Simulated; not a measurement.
System: MnSe, space group Fm-3m (No. 225).

The given structure:
```xyz
2
Lattice="0.0000 2.7025 2.7025 2.7025 0.0000 2.7025 2.7025 2.7025 0.0000" Properties=species:S:1:pos:R:3 pbc="T T T"
Mn    0.0000    0.0000    0.0000
Se    2.7025    2.7025    2.7025
```

One of the inputs:
```
crystal:
  lattice:
    - [0.0, 2.7025466017, 2.7025466017]
    - [2.7025466017, 0.0, 2.7025466017]
    - [5.4050932034, 5.4050932034, 0.0]
  atoms:
    - { symbol: Mn, position: [0.0, 0.0, 0.0], spin: 5.0 }
    - { symbol: Se, position: [0.5, 0.5, 0.25] }
    - { symbol: Mn, position: [0.0, 0.0, 0.5], spin: -5.0 }
    - { symbol: Se, position: [0.5, 0.5, 0.75] }
basis:
  ecutwfc: 420
  ecutrho_ratio: 4
kpoints:
  mp_grid: { grid: [10, 10, 5] }
hamiltonian:
  xc: pbe
scf:
  occupations: { method: gaussian, width: 0.05 }
output:
  forces: true
  stress: true
  eigenvalues: true
  populations: true
  write_density: true
  write_potential: true
  elf: true
  volumetric_format: npy
magnetization:
  spin_polarized: true
```

Launched with:
```bash
dft run input.yaml --threads 4 --pin off --max-ram 7168MiB --backend cpu --events-out ev --progress --plain --runs-dir out
```

Computed with an electronic-structure code: plane-wave density functional theory, PAW datasets, Gaussian smearing 0.05 eV: magnetic starts at the geometry given; energies counted from the first row's state on a like mesh; signs (u up, d down) over the magnetic atoms in order; propagation vectors in reciprocal vectors of the given cell. Level: PBE, collinear spin.

| setting | value |
| --- | --- |
| PAW set | soft_2 |
| wave cutoff | 420 eV |
| k mesh of first row | 10×10×10 |

Key: 1 = ferromagnetic (signs u); 2 = no spin polarisation; 3 = antiferromagnetic, doubled cell, propagation vector 0, 0, 1/2 (signs ud); 4 = antiferromagnetic, doubled cell, propagation vector 0, 1/2, 1/2 (signs ud); 5 = small parallel starting moments (signs u).

What does the calculation give for the energy relative to the first start of each magnetic start?

Among these starts the lowest is no. 3, at −63 meV/atom; the next, no. 4, is 50 meV/atom higher.

```
magnetic start  energy relative to the first start (meV/atom)  largest moment (μB)  pressure (GPa)
         no. 1                                              0                4.254            0.01
         no. 2                                           1092                0.000          -17.64
         no. 3                                            -63                4.169           -0.27
         no. 4                                            -13                4.243            0.19
         no. 5                                              0                4.254            0.01
```

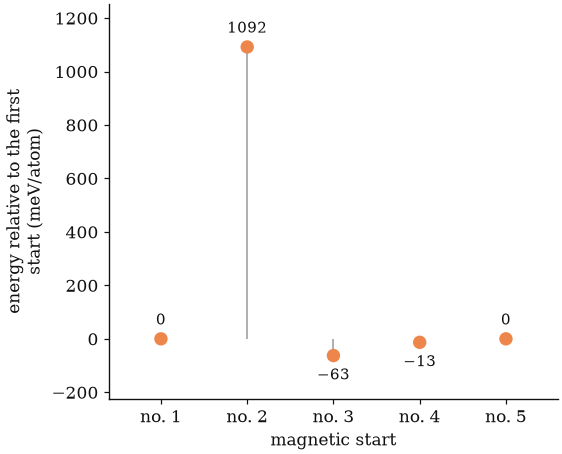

Run times: 5 of the runs behind this (PBE single point; inputs of 2 to 4 atoms) needed 0.59 to 6.5 s of wall time each (median 1.9 s), on 4 threads of Arm Neoverse V2. The hosts were shared with other jobs. The program was a development build.
